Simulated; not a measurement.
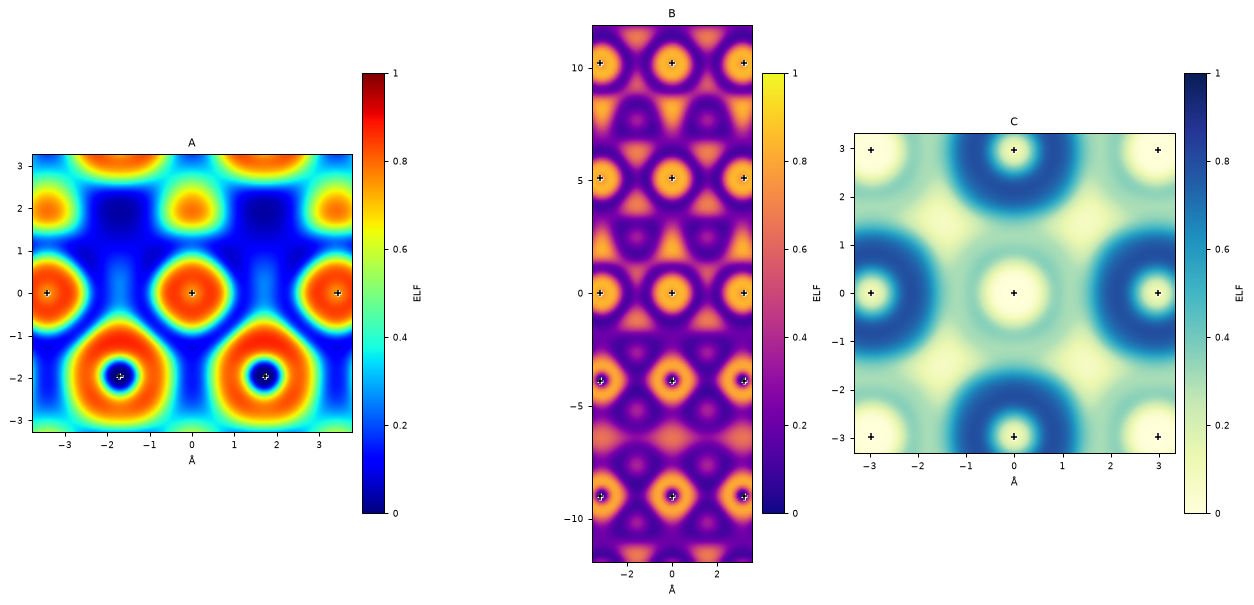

The electron localisation function of 3 systems, each on a plane through atoms (crosses mark nuclei in the plane).

The calculation used DFT PBEsol, scalar-relativistic, plane waves, PAW.

System 1: Hf$_{3}$N$_{2}$, the (010) plane of the conventional cell. Space group R-3m; a structure from a database of computed crystals, not necessarily the ambient phase.

System 2: SnSe, the (001) plane of the conventional cell. Space group Fm-3m.

```yaml
crystal:
  lattice:
    - [5.94551, 0.00000, 0.00000]
    - [0.00000, 5.94551, 0.00000]
    - [0.00000, 0.00000, 5.94551]
  atoms:
    - { symbol: Sn, position: [0.00000, 0.00000, 0.00000] }
    - { symbol: Sn, position: [0.50000, 0.50000, 0.00000] }
    - { symbol: Sn, position: [0.50000, 0.00000, 0.50000] }
    - { symbol: Sn, position: [0.00000, 0.50000, 0.50000] }
    - { symbol: Se, position: [0.50000, 0.00000, 0.00000] }
    - { symbol: Se, position: [0.00000, 0.50000, 0.00000] }
    - { symbol: Se, position: [0.00000, 0.00000, 0.50000] }
    - { symbol: Se, position: [0.50000, 0.50000, 0.50000] }
```

System 3: HfS, the (110) plane of the conventional cell. Space group P-6m2; a structure from a database of computed crystals, not necessarily the ambient phase; computed pressure about −3 GPa in this cell.

> Which map belongs to which system?

Panel A is system 3, HfS: the plane holds Hf and S. Hf–S (2.60 Å): the ELF peaks at about 0.85 in the valence shell of S, 0.8 Å from its nucleus, and is about 0.30 at the midpoint (no localised pair shows between them). Panel B is system 1, Hf$_{3}$N$_{2}$: the plane holds Hf and N. Hf–Hf (3.19 Å): the ELF is about 0.20 at the midpoint: no localised pair shows between them. Panel C is system 2, SnSe: the plane holds Sn and Se. Sn–Se (2.97 Å): the ELF is about 0.40 at the midpoint.

Wall time of the runs with 2 atoms in the input, where recorded: PBEsol cell relaxation, 12 s; PBEsol single point, 30 s. They ran on one thread of Intel Xeon at 2.5 GHz (Skylake/Cascade Lake). Launch command of the longer: `dft run input.yaml --threads 1 --pin off --max-ram 2560MiB --backend cpu --events-out ev --progress --plain --runs-dir out`. The times give a sense of scale, and aren't a controlled comparison. The hosts were shared with other jobs. The program was a development build.
